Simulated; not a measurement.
**Geometry relaxation, with input and output: Al5Cu2 (part 2 of 2)**

The same run, continued: Al5Cu2 (slab, 14 atoms in the cell); DFT PBE+D3(BJ), scalar-relativistic, plane waves, PAW, no spin polarisation; cutoff 420 eV, 7×7×1 k-mesh, Gaussian smearing of 0.1 eV. The structure derives from an entry of the Crystallography Open Database. The input holds or restrains some coordinates. It belongs to a series of runs on one base structure; here: clean slab, lower half held.

Geometry of the input (Å; fractional positions):
```
4.8104  0.0000  0.0000
-2.4052  4.2175  0.0000
0.0000  0.0000  25.4350
Al 0.4082  0.8164  0.3342
Al 0.0918  0.1836  0.3342
Al 0.7500  0.5000  0.3867
Cu 0.7500  0.0000  0.4171
Cu 0.2500  0.0000  0.4171
Al 0.2500  0.5000  0.4475
Al 0.9082  0.8164  0.5000
Al 0.5918  0.1836  0.5000
Al 0.2500  0.5000  0.5525
Cu 0.2500  0.0000  0.5829
Cu 0.7500  0.0000  0.5829
Al 0.7500  0.5000  0.6133
Al 0.4082  0.8164  0.6658
Al 0.0918  0.1836  0.6658
```

```
WARN: The input density's exchange-correlation potential varies sharply where the density is thin. Do not read a vacuum level from v_tot or v_xc, or from such a field of the output density. On a cell that repeats whose density bears no net charge and no dipole along the vacuum's axis use v_es (v_loc + v_h of the components); under efield.dipole_correction with no amplitude use v_es + v_field, which holds any external_charges[].barrier, or the levels of the report's work_function block, which leave it out; under a non-zero efield.amplitude the vacuum is tilted and has no level; on a cell that repeats and bears such a dipole with no correction it is tilted too, and efield.dipole_correction with no amplitude gives each side of its ramp a level where efield: is served; in a cell that repeats whose density bears a net charge (total_charge, or a fill off its count) it is curved and has none; of a slab under crystal.periodic whose density bears no net charge use v_es, which has a level on each side, short of where the two are joined; of another it falls or rises all the way out and has none; of a slab beside external_charges read slab_vacuum_level instead, which it has where they leave it neutral. The grid or the basis barely resolves most such structure, and the values can differ between equally converged runs; as a rule a tighter scf.convergence.dr2_threshold does not remove it. Where the density itself ripples (under the LDA too) a higher basis.ecutwfc lessens it. The files hold the spikes' plane waves up to the density's cutoff. Files: v_tot and the like, and their columns of v_z.tsv (output.write_potential); v_xc and the like, and their columns of v_comp_z.tsv (output.write_potential_components); where files of the output density stand in their place, no point of their own thin density is over the threshold below, and this is of outcome.potential() and, of a run that writes arrays (npy), the arrays of these names. Measured: with its Gaussian average of σ = 0.25 Å subtracted twice, the exchange-correlation potential is over 0.1 eV at 12 of the grid points where the equally averaged density (valence and model cores) is under 1e-3 e/Å³, and 0.121 eV at the most among them, at an averaged density of 8.5e-8 e/Å³. See output.write_potential in the manual, Limitations
SCF converged after 7 iterations
Free energy (F): -31879.462612 eV
Harris-Foulkes:  -31879.462612 eV  (|F-HF|=1.34e-8)
Internal energy: -31879.430238 eV  (E = F + TS)
E sigma→0 (E₀):  -31879.446425 eV
Entropy (-TS):   -0.032374 eV (-2.312 meV/atom)
Fermi energy:    1.633914 eV
Dipole field:    D = 0.001179 V/Å  (p = 0.003363 e·Å, saw-weighted, corrected)
Work function:   Φ+ = 4.3340 eV   Φ− = 4.3640 eV
Levels:          The Fermi level and band energies are counted from a zero that moves with the ramp; work functions are not
--- Per-component energies (eV) ---
  E_band       = -2765.246866
  E_kinetic    = 1421.642219
  E_local      = -118843.291203  (includes V_loc(G=0)·N_el)
  E_nonlocal   = 1639.003578
  E_hartree    = 57787.842439
  E_xc         = -755.403135
  E_vxc        = -751.731556  (∫ρ·V_xc dr)
  E_paw        = -11304.084250  (= ΣΔE_a)
  E_vpaw       = -1806.515958  (= ΣTr[D̂ρ^β])
  E_aug_tail   = 0.001155  (compensation charges beyond the density's cutoff)
  E_efield     = 0.000002  (sawtooth field / dipole correction)
  E_vefield    = -0.001620  (∫n·V_field dr)
  E_ewald      = 38179.288246
  E_disp       = -4.429289  (pairwise vdW)
  E_smearing   = -0.032374  (= −TS)
  E_closure    = -0.000000  (closes the sum)
  Σ components = -31879.462612   (vs F -31879.462612, Δ=0.00e0)
--- Forces (eV/Å), atoms counted from 1 ---
  atom   1  Al     0.00000000     0.18604470    -0.19685646
  atom   2  Al     0.00000000    -0.18604470    -0.19685646
  atom   3  Al     0.00000000     0.00000000    -0.18234489
  atom   4  Cu     0.00000000    -0.00000000     0.26937060
  atom   5  Cu    -0.00000000     0.00000000     0.26937060
  atom   6  Al     0.00000000     0.00000000     0.04106777
  atom   7  Al     0.00000000    -0.00141763    -0.00145450
  atom   8  Al     0.00000000     0.00141763    -0.00145450
  atom   9  Al     0.00000000     0.00000000    -0.00899717
  atom  10  Cu     0.00000000     0.00000000     0.00127688
  atom  11  Cu    -0.00000000    -0.00000000     0.00127688
  atom  12  Al     0.00000000     0.00000000     0.00511809
  atom  13  Al     0.00000000    -0.00969069     0.00023059
  atom  14  Al     0.00000000     0.00969069     0.00023059
  max |Σ_I F_I| component: 2.20e-5 eV/Å
--- Band table (eV; the first three rows and the last of 16) ---
  k-point 0: bands = ["-112.3272", "-112.3166", "-112.2500", "-112.2394", "-69.7116", "-69.6984", "-69.6966", "-69.6881", "-69.6778", "-69.6399", "-69.6171", "-69.6147", "-69.6127", "-69.6044", "-69.5922", "-69.5143", "-9.2133", "-8.3010", "-6.7138", "-5.0110", "-3.9845", "-3.9204", "-3.7637", "-3.7462", "-3.6740", "-3.6240", "-3.4706", "-3.0493", "-2.8547", "-2.7925", "-2.7165", "-2.6013", "-2.4543", "-2.4034", "-2.2378", "-2.1204", "-1.7754", "-1.7667", "-1.6885", "-1.6872", "-1.6176", "-1.2034", "-1.0529", "-1.0513", "-0.4421", "-0.4212", "-0.3751", "-0.2479", "0.1753", "0.5433", "0.6963", "0.8672", "0.9983", "1.1500", "1.2196", "2.1432", "2.2105", "2.4165", "2.6613", "2.8388", "3.2691", "3.7238", "3.7713", "3.8251", "4.0604", "4.3239", "4.6060"]
  k-point 1: bands = ["-112.3272", "-112.3166", "-112.2500", "-112.2394", "-69.7116", "-69.6984", "-69.6966", "-69.6881", "-69.6778", "-69.6399", "-69.6171", "-69.6147", "-69.6127", "-69.6044", "-69.5922", "-69.5143", "-9.0415", "-8.1289", "-6.5608", "-4.8732", "-4.1305", "-3.8757", "-3.8280", "-3.7518", "-3.7220", "-3.6850", "-3.4845", "-3.1929", "-3.0209", "-2.9891", "-2.6239", "-2.5682", "-2.5053", "-2.4512", "-2.3903", "-2.3695", "-2.2512", "-1.7769", "-1.7666", "-1.6890", "-1.6884", "-1.5857", "-1.5401", "-1.3804", "-0.7931", "-0.6880", "-0.2595", "-0.2420", "-0.1101", "0.2227", "1.0609", "1.0834", "1.3316", "1.3984", "1.6126", "2.2299", "2.6855", "2.9097", "2.9238", "3.3818", "3.4615", "3.5744", "3.7448", "3.9434", "4.5042", "4.8872", "5.0405"]
  k-point 2: bands = ["-112.3272", "-112.3166", "-112.2500", "-112.2394", "-69.7116", "-69.6984", "-69.6966", "-69.6881", "-69.6778", "-69.6399", "-69.6171", "-69.6147", "-69.6127", "-69.6044", "-69.5922", "-69.5143", "-8.5304", "-7.6184", "-6.1097", "-5.2089", "-4.5237", "-4.4132", "-3.8149", "-3.7139", "-3.6842", "-3.6223", "-3.5705", "-3.5043", "-3.4222", "-3.2766", "-2.8841", "-2.7619", "-2.5914", "-2.5571", "-2.4912", "-2.4380", "-2.4286", "-2.3716", "-2.2040", "-1.7803", "-1.7665", "-1.6925", "-1.6883", "-1.4401", "-1.3345", "-1.1604", "-0.5812", "-0.3329", "-0.1208", "-0.0666", "0.3937", "1.0298", "1.4746", "1.7210", "2.3401", "2.5321", "2.9422", "3.5547", "3.7943", "4.0989", "4.1916", "4.4509", "4.6742", "5.0085", "5.1388", "5.3375", "5.4331"]
  k-point 15: bands = ["-112.3231", "-112.3207", "-112.2459", "-112.2435", "-69.7034", "-69.7008", "-69.6841", "-69.6818", "-69.6596", "-69.6353", "-69.6260", "-69.6223", "-69.6107", "-69.6084", "-69.5796", "-69.5564", "-7.9882", "-7.0776", "-5.7443", "-5.6408", "-4.9011", "-4.7459", "-4.0938", "-4.0217", "-3.9590", "-3.4524", "-3.3490", "-3.0539", "-3.0215", "-2.9457", "-2.8603", "-2.8309", "-2.7558", "-2.6789", "-2.6431", "-2.6307", "-2.6162", "-2.5017", "-2.4671", "-2.3765", "-2.2468", "-2.1478", "-2.0432", "-1.7649", "-1.7092", "-1.0817", "-0.6487", "-0.5900", "-0.0312", "0.2974", "0.6693", "1.1821", "1.3174", "1.7244", "2.1085", "2.4906", "2.7469", "3.2766", "3.6481", "4.1710", "4.2998", "5.0514", "5.4685", "5.7190", "5.7630", "6.3082", "6.3774"]
--- Relaxed structure (4 steps of the walk, 4 accepted, 0 SCFs on fresh bases) ---
  F+E_penalty+E_count = -31879.46261169 eV   max|allowed force component| = 9.691e-3 eV/Å
  atoms:
    - { symbol: Al, position: [0.4082048453, 0.8164096906, 0.33418565920000004] }
    - { symbol: Al, position: [0.0917951547, 0.1835903094, 0.33418565920000004] }
    - { symbol: Al, position: [0.7499999999999999, 0.5, 0.3866509235] }
    - { symbol: Cu, position: [0.75, 0.0, 0.4170928296] }
    - { symbol: Cu, position: [0.25, 0.0, 0.4170928296] }
    - { symbol: Al, position: [0.25, 0.5, 0.4475347357] }
    - { symbol: Al, position: [0.9081446914105662, 0.8162893828211321, 0.5004899834381273] }
    - { symbol: Al, position: [0.5918553085894339, 0.18371061717886786, 0.5004899834381273] }
    - { symbol: Al, position: [0.25, 0.5, 0.5547993024060718] }
    - { symbol: Cu, position: [0.25, 1.1416350379161215e-35, 0.5831136866218761] }
    - { symbol: Cu, position: [0.75, -1.1416350379161215e-35, 0.5831136866218761] }
    - { symbol: Al, position: [0.7499999999999999, 0.5, 0.6191103543158594] }
    - { symbol: Al, position: [0.4128850680934224, 0.8257701361868448, 0.6689905679178533] }
    - { symbol: Al, position: [0.08711493190657756, 0.1742298638131551, 0.6689905679178533] }
```

## Trajectory as extended XYZ (Å, eV, eV/Å), 4 frames, from step=1 to step=4
```
14
Lattice="4.8104 0.0000 0.0000 -2.4052 4.2175 0.0000 0.0000 0.0000 25.4350" Properties=species:S:1:pos:R:3:forces:R:3 step=1 energy=-31879.42615
Al    0.0000    3.4432    8.5000    0.0000   0.1766  -0.1882
Al    0.0000    0.7743    8.5000    0.0000  -0.1766  -0.1882
Al    2.4052    2.1087    9.8345    0.0000   0.0000  -0.1787
Cu    3.6078    0.0000   10.6087    0.0000   0.0000   0.2267
Cu    1.2026    0.0000   10.6087    0.0000   0.0000   0.2267
Al    0.0000    2.1087   11.3830    0.0000   0.0000  -0.1038
Al    2.4052    3.4432   12.7175    0.0000  -0.0043   0.0000
Al    2.4052    0.7743   12.7175    0.0000   0.0043   0.0000
Al    0.0000    2.1087   14.0519    0.0000   0.0000   0.1038
Cu    1.2026    0.0000   14.8262    0.0000   0.0000  -0.2267
Cu    3.6078    0.0000   14.8262    0.0000   0.0000  -0.2267
Al    2.4052    2.1087   15.6005    0.0000   0.0000   0.1787
Al    0.0000    3.4432   16.9350    0.0000   0.1766   0.1882
Al    0.0000    0.7743   16.9350    0.0000  -0.1766   0.1882
14
Lattice="4.8104 0.0000 0.0000 -2.4052 4.2175 0.0000 0.0000 0.0000 25.4350" Properties=species:S:1:pos:R:3:forces:R:3 step=2 energy=-31879.45132
Al    0.0000    3.4432    8.5000    0.0000   0.1868  -0.1911
Al    0.0000    0.7743    8.5000    0.0000  -0.1868  -0.1911
Al    2.4052    2.1087    9.8345    0.0000   0.0000  -0.1790
Cu    3.6078    0.0000   10.6087    0.0000   0.0000   0.2540
Cu    1.2026    0.0000   10.6087    0.0000   0.0000   0.2540
Al    0.0000    2.1087   11.3830    0.0000   0.0000  -0.0256
Al    2.4052    3.4457   12.7258    0.0000  -0.0098   0.0238
Al    2.4052    0.7718   12.7258    0.0000   0.0098   0.0238
Al    0.0000    2.1087   14.0809    0.0000   0.0000   0.0583
Cu    1.2026    0.0000   14.8421    0.0000   0.0000  -0.1760
Cu    3.6078    0.0000   14.8421    0.0000   0.0000  -0.1760
Al    2.4052    2.1087   15.6590    0.0000   0.0000   0.1251
Al    0.0000    3.4729   16.9869    0.0000   0.0048   0.1001
Al    0.0000    0.7446   16.9869    0.0000  -0.0048   0.1001
14
Lattice="4.8104 0.0000 0.0000 -2.4052 4.2175 0.0000 0.0000 0.0000 25.4350" Properties=species:S:1:pos:R:3:forces:R:3 step=3 energy=-31879.46205
Al    0.0000    3.4432    8.5000    0.0000   0.1885  -0.1950
Al    0.0000    0.7743    8.5000    0.0000  -0.1885  -0.1950
Al    2.4052    2.1087    9.8345    0.0000   0.0000  -0.1821
Cu    3.6078    0.0000   10.6087    0.0000   0.0000   0.2725
Cu    1.2026    0.0000   10.6087    0.0000   0.0000   0.2725
Al    0.0000    2.1087   11.3830    0.0000   0.0000   0.0335
Al    2.4052    3.4439   12.7309    0.0000  -0.0033   0.0080
Al    2.4052    0.7736   12.7309    0.0000   0.0033   0.0080
Al    0.0000    2.1087   14.1076    0.0000   0.0000   0.0090
Cu    1.2026    0.0000   14.8371    0.0000   0.0000  -0.0137
Cu    3.6078    0.0000   14.8371    0.0000   0.0000  -0.0137
Al    2.4052    2.1087   15.7305    0.0000   0.0000   0.0336
Al    0.0000    3.4825   17.0249    0.0000  -0.0048  -0.0188
Al    0.0000    0.7350   17.0249    0.0000   0.0048  -0.0188
14
Lattice="4.8104 0.0000 0.0000 -2.4052 4.2175 0.0000 0.0000 0.0000 25.4350" Properties=species:S:1:pos:R:3:forces:R:3 step=4 energy=-31879.46261
Al    0.0000    3.4432    8.5000    0.0000   0.1860  -0.1969
Al    0.0000    0.7743    8.5000    0.0000  -0.1860  -0.1969
Al    2.4052    2.1087    9.8345    0.0000   0.0000  -0.1823
Cu    3.6078    0.0000   10.6087    0.0000   0.0000   0.2694
Cu    1.2026    0.0000   10.6087    0.0000   0.0000   0.2694
Al    0.0000    2.1087   11.3830    0.0000   0.0000   0.0411
Al    2.4052    3.4427   12.7299    0.0000  -0.0014  -0.0015
Al    2.4052    0.7748   12.7299    0.0000   0.0014  -0.0015
Al    0.0000    2.1087   14.1113    0.0000   0.0000  -0.0090
Cu    1.2026    0.0000   14.8315    0.0000   0.0000   0.0013
Cu    3.6078    0.0000   14.8315    0.0000   0.0000   0.0013
Al    2.4052    2.1087   15.7470    0.0000   0.0000   0.0051
Al    0.0000    3.4827   17.0158    0.0000  -0.0097   0.0002
Al    0.0000    0.7348   17.0158    0.0000   0.0097   0.0002
```

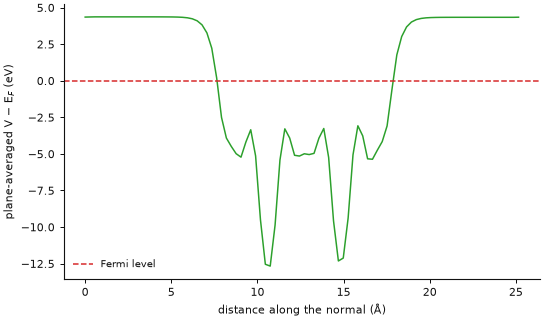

**Figure 1.** Plane average of the electrostatic potential energy of an electron across the cell, from the Fermi level. The vacuum level lies 4.33 eV above the Fermi level on the upper side and 4.36 eV on the lower.

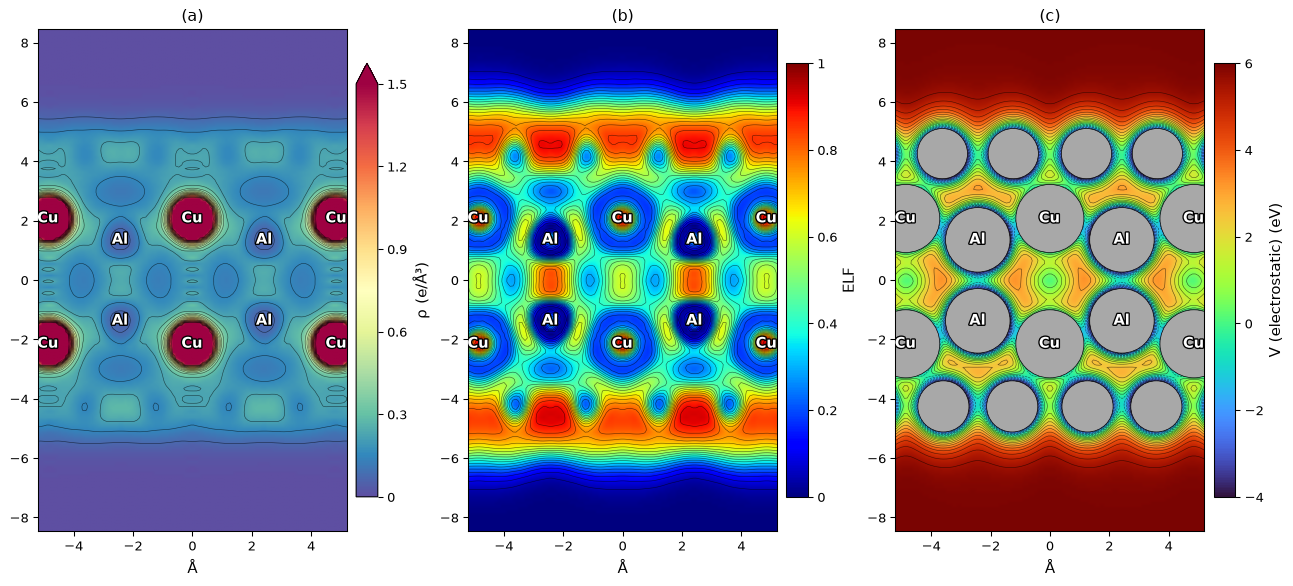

**Figure 2.** (a) valence pseudo-density; (b) ELF; (c) electrostatic potential energy of an electron on the (100) plane of the calculation cell, a cut from vacuum to vacuum. Grey discs, where drawn, cover atomic cores. Al–Cu (2.53 Å): the density is about 0.29 e/Å³ at the midpoint; the ELF peaks at about 0.65 between the atoms. Al–Al (2.73 Å): ρ at the midpoint is about 0.24 e/Å³; the ELF peaks at about 0.85 between the atoms, which marks localised, shared-pair bonding. The density dies away to nearly zero in the vacuum. The strong features right at Cu lie inside the PAW spheres (semicore, d or f shells) and say nothing about bonding. The plotted fields are those of the smooth pseudo-waves, so they aren't physical inside the PAW spheres.

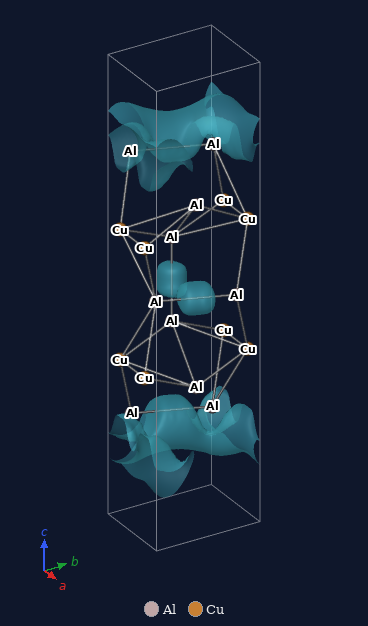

**Figure 3.** Isosurface of the electron localisation function at 0.7 (cyan), seen slightly off an axis. Only the valence region is drawn (cores and ρ < 0.01 e/Å³ removed). Sticks mark near contacts. Values along some short contacts: Cu–Cu (2.41 Å): the ELF is about 0.25 at the midpoint (no localised pair between them). Al–Cu (2.53 Å): the ELF peaks at about 0.65 between the atoms.

## Summary

```tsv
quantity	value
outcome	converged under the restraints of the input
electrons treated	106
free energy	−31879.4626 eV
work function, top face	4.33 eV
work function, bottom face	4.36 eV
Fermi energy	1.634 eV
gap on the k-point mesh	none (metallic)
final volume	516.02 Å³
work function (upper face)	4.33 eV
largest force (length of the vector) at the end, held atoms and coordinates included	0.271 eV/Å
wall time	65 s (CPU time 4.2 min)
peak memory	1.3 GiB
```

The program warns: the exchange-correlation potential is rough where the density is thin.
